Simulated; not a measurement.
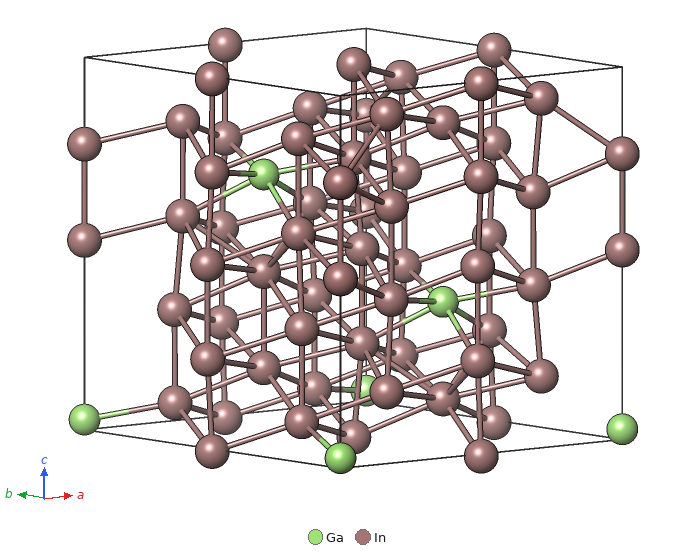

A ball-and-stick picture of a crystal structure, seen from a general direction. The edges of the conventional unit cell are marked.

What structure is drawn here?

The solid is In$_{14}$Ga. Space group: R3m (No. 160). Lattice: rhombohedral (trigonal R). Atoms per cell: 45 (42 In, 3 Ga). The numbers of neighbours within bonding distance are In 7 to 10 (mean 7.9) and Ga 6.

It goes back to a structure listed in the Materials Project, repeated into a supercell with a point defect put in. The atoms were relaxed in a fixed cell with the program, DFT PBEsol, scalar-relativistic, plane waves, PAW.

Run time: the PBEsol relaxation behind this (15 atoms in its input) needed 1.7 min of wall time on 4 threads of Arm Neoverse V2, with a peak memory of 1.3 GiB. The host was shared, and the program was a development build.
